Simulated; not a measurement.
As₂S₃

Input file:

```
crystal:
  lattice:
    - [4.4717905678, 0.0, 0.0]
    - [0.0, 10.0421885642, 0.0]
    - [-4.3701588343, 0.0, 11.3893019108]
  atoms:
    - { symbol: As, position: [0.36223744, 0.1799592, 0.51689135] }
    - { symbol: As, position: [0.63776256, 0.6799592, 0.98310865] }
    - { symbol: As, position: [0.63776256, 0.8200408, 0.48310865] }
    - { symbol: As, position: [0.36223744, 0.3200408, 0.01689135] }
    - { symbol: As, position: [0.08004458, 0.30731486, 0.73364005] }
    - { symbol: As, position: [0.91995542, 0.80731486, 0.76635995] }
    - { symbol: As, position: [0.91995542, 0.69268514, 0.26635995] }
    - { symbol: As, position: [0.08004458, 0.19268514, 0.23364005] }
    - { symbol: S, position: [0.94448664, 0.21178372, 0.87944811] }
    - { symbol: S, position: [0.05551336, 0.71178372, 0.62055189] }
    - { symbol: S, position: [0.05551336, 0.78821628, 0.12055189] }
    - { symbol: S, position: [0.94448664, 0.28821628, 0.37944811] }
    - { symbol: S, position: [0.1569627, 0.11144353, 0.65405181] }
    - { symbol: S, position: [0.8430373, 0.61144353, 0.84594819] }
    - { symbol: S, position: [0.8430373, 0.88855647, 0.34594819] }
    - { symbol: S, position: [0.1569627, 0.38855647, 0.15405181] }
    - { symbol: S, position: [0.60250956, 0.12901243, 0.10007808] }
    - { symbol: S, position: [0.39749044, 0.62901243, 0.39992192] }
    - { symbol: S, position: [0.39749044, 0.87098757, 0.89992192] }
    - { symbol: S, position: [0.60250956, 0.37098757, 0.60007808] }
kpoints:
  mp_grid: { grid: [6, 2, 2] }
hamiltonian:
  xc: pbe
  dispersion: d3bj
scf:
  occupations: { method: fermi_dirac, width: 0.02 }
relax:
  f_tol: 0.005
  cell: {}
output:
  write_density: true
  write_potential: true
  elf: true
  volumetric_format: npy
```

Below, planes, directions and counts refer to the conventional cell (a = 4.06 Å, b = 9.39 Å, c = 12.21 Å, α = 90.00°, β = 108.92°, γ = 90.00°).

The fields are those of the relaxed geometry.

Space group P2₁/c; a structure from a database of computed crystals, not necessarily the ambient phase; started from the database structure prototype, which need not be the ambient phase.

All numbers below come from an electronic-structure code, DFT, PBE-D3(BJ), plane waves, PAW.

Core electrons are frozen (PAW), and the valence fields are smoothed inside the atomic spheres.

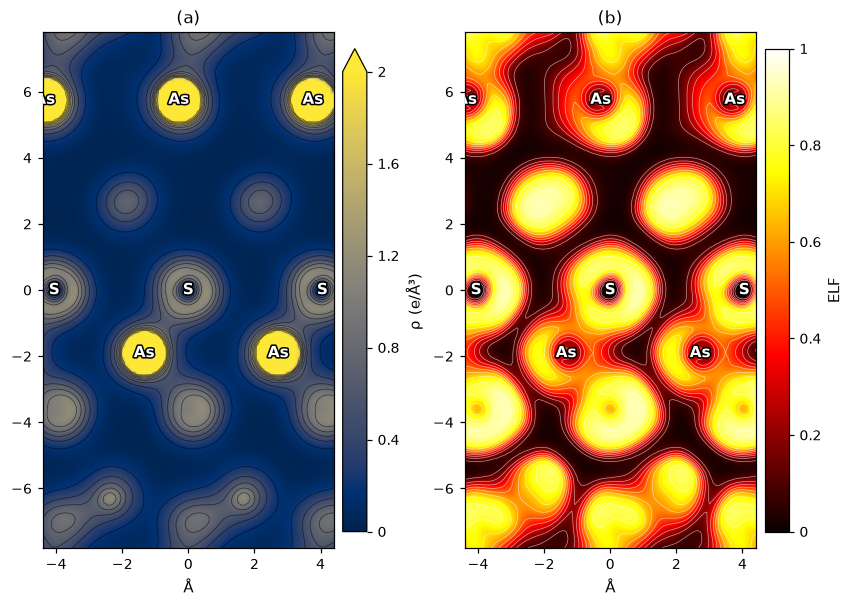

Figure 1. (a) valence charge density (pseudo); (b) electron localisation function on the (011̄) plane of the conventional cell.

Q: Read the bonding off the picture.

A: The plane passes through As and S nuclei.
Atoms just off the plane (As, 0.8 Å away and S, 0.5 Å away) can leave unmarked features too.
As–S (2.33 Å): the density is about 0.65 e/Å³ at the midpoint; the ELF peaks at about 0.85 between the atoms; a shared electron pair.
Between the atoms the lowest density in this plane is 0.02 e/Å³.
The ELF also peaks beside As and S, away from the bonds: lone-pair regions.

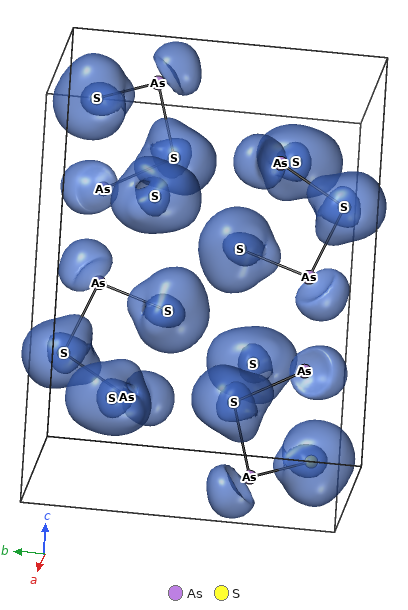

Figure 2. Isosurface of the electron localisation function at 0.7 (blue), seen at an oblique angle. Only the valence region is drawn (cores and ρ < 0.01 e/Å³ removed). Sticks mark near contacts.

Q: Describe the localisation domains.

A: The surface consists of twelve regions on S in which the atom's valence shell and bonds are merged and eight lobes on As, pointing away from the bonds (lone pairs), counted in one cell of 20 atoms. Any copies at cell faces, edges or corners count once. Along the contacts the grid gives the following. As–S (2.27 Å): the ELF peaks at about 0.85 between the atoms; a shared electron pair. As–S (2.32 Å): the ELF peaks at about 0.85 between the atoms (a shared electron pair).

Q: Does the calculation make it a metal, or give it a gap?

A: It is gapped, with a Kohn–Sham gap of 1.6 eV on the k-point mesh (the band edges may lie off the mesh, which would make the gap smaller).

Cost: the PBE-D3(BJ) relaxation behind this (20 atoms in its input) needed 87 s of wall time on one NVIDIA H100 GPU, with 2 threads of AMD EPYC 7R13 (Zen 3). The host was shared, so the time is rough. The program was a development build.
